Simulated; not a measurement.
## Electronic structure of SiGe in real space

Input

```
crystal:
  lattice:
    - [0.0554292432, 2.6812787813, 2.6812787813]
    - [2.7367080245, 0.0, 2.7367080245]
    - [2.7367080245, 2.7367080245, 0.0]
  atoms:
    - { symbol: Si, position: [-0.0312479606, 0.0104159869, 0.0104159869] }
    - { symbol: Ge, position: [0.7812479606, 0.7395840131, 0.7395840131] }
basis:
  ecutwfc: 420
kpoints:
  mp_grid: { grid: [12, 12, 12] }
hamiltonian:
  xc: pbe
scf:
  occupations: { method: gaussian, width: 0.05 }
output:
  forces: true
  stress: true
  eigenvalues: true
  write_density: true
  write_potential: true
  elf: true
  volumetric_format: npy
```

Command:

```sh
dft run input.yaml --threads 1 --pin off --max-ram 1331MiB --backend cpu --events-out ev --progress --plain --runs-dir out
```

Below, planes, directions and counts refer to the conventional cell (a = 3.87 Å, b = 3.87 Å, c = 9.19 Å, α = 90.00°, β = 90.00°, γ = 120.00°).

Space group R3m; a structure from a database of computed crystals, not necessarily the ambient phase; changed on purpose from its base cell (strained and moved within a subgroup); not relaxed (largest force 1.6 eV/Å); computed pressure about 9 GPa in this cell.

Theory: DFT PBE, scalar-relativistic, plane waves, PAW.

Core electrons are frozen (PAW), and the valence fields are smoothed inside the atomic spheres.

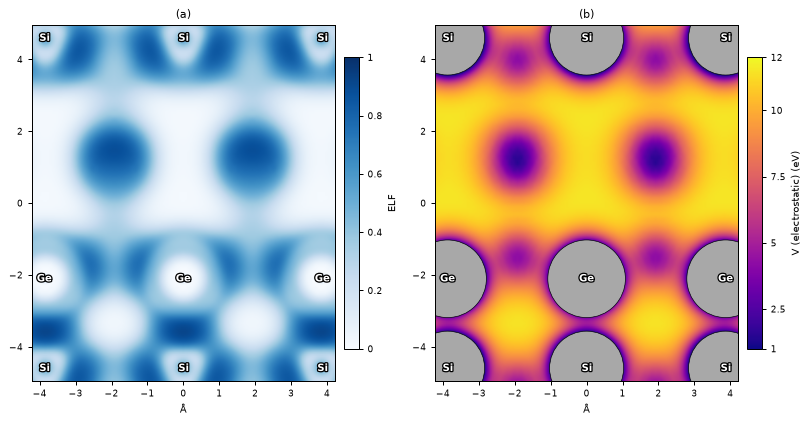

Figure 1. (a) ELF; (b) electrostatic potential energy of an electron on the (100) plane of the conventional cell. Grey discs cover the atomic cores in the potential map.

> What does the map show?

- Atoms in the plane: Si and Ge.
- Si–Ge (2.49 Å): the ELF peaks at about 0.90 between the atoms.
- Outside the cores the potential energy rises away from the atoms and is highest about 2.3 Å from the nearest atoms; its zero is arbitrary.

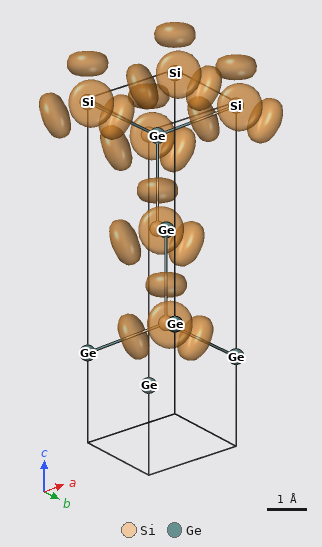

Figure 2. Isosurface of the ELF at 0.8 (orange), seen at an oblique angle. Core shells and regions of very low density are left out. Sticks mark near contacts.

> Describe the localisation domains.

At this value the surface marks out twelve regions between bonded Ge–Si atoms, counted in one cell of 6 atoms. Regions shared between cells count once.


Si–Ge (2.31 Å): the ELF peaks at about 0.90 between the atoms.

> Does the calculation make it a metal, or give it a gap?

It has no gap at the Fermi level in this calculation.

The PBE single point behind this (2 atoms in its input) needed 21 s (wall time) on one thread (processor not recorded). The program was a development build.
